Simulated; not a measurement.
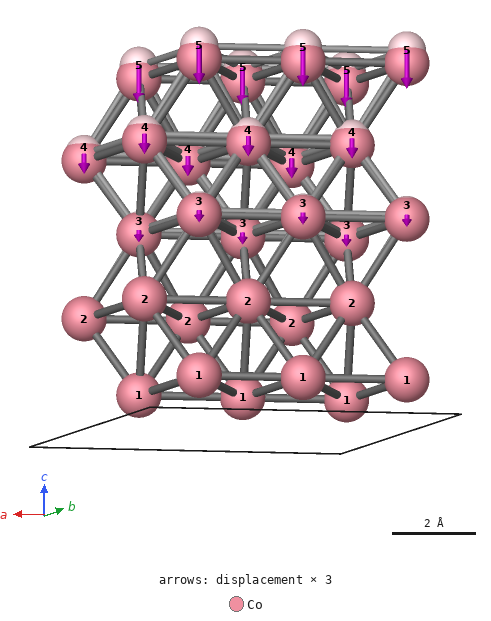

A constrained relaxation of a slab of composition Co. The starting structure is drawn faded, the final one solid; purple arrows show the displacements, magnified 3 times.

A ball-and-stick model of the 3 × 2 repeat of the cell, outlined in the plane, without the vacuum, seen from a free direction.

The slab is the (0 0 1) face of Co. The run lets the atoms move in a fixed cell, from this start: the (0 0 1) slab of Co, cut from the database cell, not relaxed. 2 atoms are held fixed.

These are results of Kohn-Sham DFT of a periodic cell, PBEsol, built-in PAW, not measurements.

Input file:
```yaml
crystal:
  lattice:
    - [2.5190008694, 0.0, 0.0]
    - [-1.2595004347, 2.1815187451, 0.0]
    - [0.0, 0.0, 23.182]
  atoms:
    - { symbol: Co, position: [0.3333333333, 0.6666666666, 0.3235268743], spin: 2.0 }
    - { symbol: Co, position: [0.6666666667, 0.3333333334, 0.4117634371], spin: 2.0 }
    - { symbol: Co, position: [0.3333333333, 0.6666666666, 0.5], spin: 2.0 }
    - { symbol: Co, position: [0.6666666667, 0.3333333334, 0.5882365629], spin: 2.0 }
    - { symbol: Co, position: [0.3333333333, 0.6666666666, 0.6764731257], spin: 2.0 }
hamiltonian:
  xc: pbesol
  pseudopotentials: { kind: paw }
magnetization:
  spin_polarized: true
kpoints:
  mp_grid: { grid: [12, 12, 1] }
scf:
  occupations: { method: fermi_dirac, width: 0.05 }
output:
  forces: true
  eigenvalues: true
relax:
  f_tol: 0.02
  max_steps: 40
  constraints: [{ sites: [0, 1] }]
efield:
  axis: 3
  dipole_correction: true
  ramp_width: 0.04
```

Launched with:
```bash
dft run input.yaml --threads 4 --pin off --max-ram 11264MiB --backend cpu --events-out ev --progress --plain --runs-dir out
```

> Describe the change and its energy.

The largest move is that of Co5, 0.32 Å along the normal (−c). The cell doesn't change. Near-neighbour distances that change, for instance: Co4–Co5 2.510 → 2.388 Å, Co2–Co3 2.510 → 2.431 Å, Co3–Co4 2.510 → 2.454 Å. Over 3 accepted moves (4 points after the start) the energy falls by 0.120 eV per cell of the calculation. Largest force component left free by the constraints: 0.86 eV/Å at the start, 0.0026 eV/Å at the end. 1 step only repeated the SCF at the same geometry. The run took 50 s on 4 threads of Intel(R) Xeon(R) Platinum 8175M CPU @ 2.50GHz (Skylake/Cascade Lake), with other jobs on the host, peak memory 0.66 GiB.

Limits of the set-up: only the magnetic order of this start and cell was tried (total moment 8.5 μB per cell).
